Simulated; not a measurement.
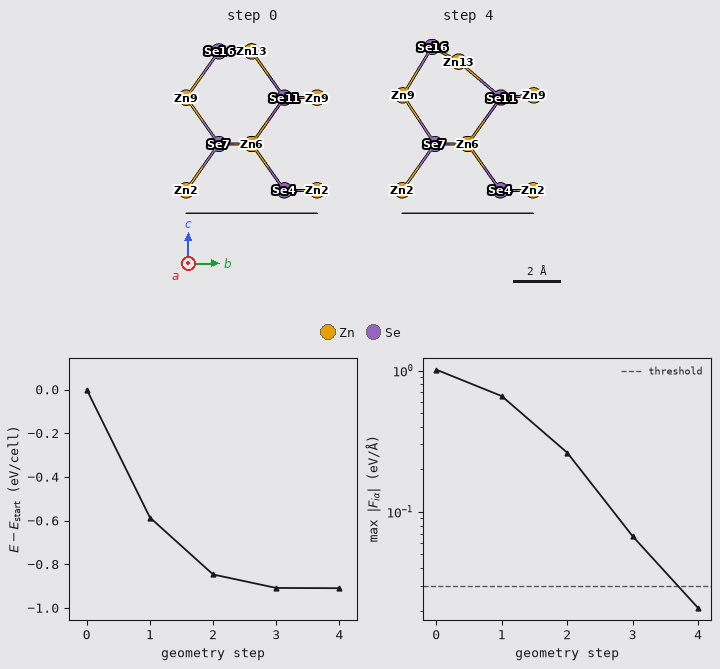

First and last geometry of a constrained relaxation of a slab of composition ZnSe (cut from the F-43m phase), with the history of the run. The picture is a ball-and-stick view of the cell of the calculation, outlined in the plane, without the vacuum (origin shifted), seen along the a axis.

Case: clean slab, lower planes held. The slab is the (1 1 0) face of ZnSe. 8 atoms are held fixed.

Method: DFT PBE+D3(BJ), scalar-relativistic, plane waves, PAW.

Input
```yaml
crystal:
  lattice:
    - [7.9972834977, 0.0, 0.0]
    - [0.0, 5.6549333923, 0.0]
    - [0.0, 0.0, 21.9979626233]
  atoms:
    - { symbol: Zn, position: [0.25, 0.5, 0.3636700424] }
    - { symbol: Zn, position: [0.75, 0.5, 0.3636700424] }
    - { symbol: Se, position: [0.5, 0.25, 0.3636700424] }
    - { symbol: Se, position: [0.0, 0.25, 0.3636700424] }
    - { symbol: Zn, position: [0.5, 0.0, 0.4545566808] }
    - { symbol: Zn, position: [0.0, 0.0, 0.4545566808] }
    - { symbol: Se, position: [0.75, 0.75, 0.4545566808] }
    - { symbol: Se, position: [0.25, 0.75, 0.4545566808] }
    - { symbol: Zn, position: [0.75, 0.5, 0.5454433192] }
    - { symbol: Zn, position: [0.25, 0.5, 0.5454433192] }
    - { symbol: Se, position: [0.0, 0.25, 0.5454433192] }
    - { symbol: Se, position: [0.5, 0.25, 0.5454433192] }
    - { symbol: Zn, position: [0.0, 0.0, 0.6363299576] }
    - { symbol: Zn, position: [0.5, 0.0, 0.6363299576] }
    - { symbol: Se, position: [0.25, 0.75, 0.6363299576] }
    - { symbol: Se, position: [0.75, 0.75, 0.6363299576] }
basis:
  ecutwfc: 420
kpoints:
  mp_grid: { grid: [2, 3, 1] }
hamiltonian:
  xc: pbe
  dispersion: d3bj
scf:
  occupations: { method: gaussian, width: 0.05 }
output:
  forces: true
  eigenvalues: true
  write_density: true
  write_potential: true
  elf: true
  volumetric_format: npy
relax:
  adjacent_minimum: "off"
  f_tol: 0.03
  max_steps: 70
  constraints: [{ sites: [0, 1, 2, 3, 4, 5, 6, 7] }]
efield:
  axis: 3
  dipole_correction: true
  ramp_width: 0.04
```

Command:
```bash
dft run input.yaml --threads 4 --pin off --max-ram 10240MiB --backend cpu --events-out ev --progress --plain --runs-dir out
```

### Did the run converge, and what did it change?

It converged. The largest moves, 0.59 Å, are those of Zn13 and Zn14. Zn14 goes at 41° to the normal (−c side). By element the largest moves are Zn 0.59 Å, Se 0.23 Å. The cell doesn't change. Among the contacts that change: Se7–Zn9 2.449 → 2.516 Å, Se11–Zn13 2.449 → 2.390 Å, Zn5–Se12 2.449 → 2.466 Å, Zn10–Se15 2.449 → 2.443 Å. Bond angles that change, for instance: Zn10–Se15–Zn13 109.5° → 91.2°, Zn6–Se11–Zn13 109.5° → 94.9°, Se11–Zn13–Se15 109.5° → 122.6°. The energy falls by 0.909 eV per cell of the calculation in 4 geometry steps. The largest force component left free by the constraints goes from 1 to 0.021 eV/Å.

```csv
step,"E − E(0), meV/atom","largest force component, eV/Å"
0,0.00,1.0155
1,-36.62,0.6602
2,-52.92,0.2626
3,-56.77,0.0672
4,-56.84,0.0208
```

A run of the PBE+D3(BJ) relaxation behind this (16 atoms in its input) took 47 s on 4 threads of Intel Xeon 6975P-C (Granite Rapids), with a peak memory of 2.2 GiB. The host was shared, and the program was a development build.
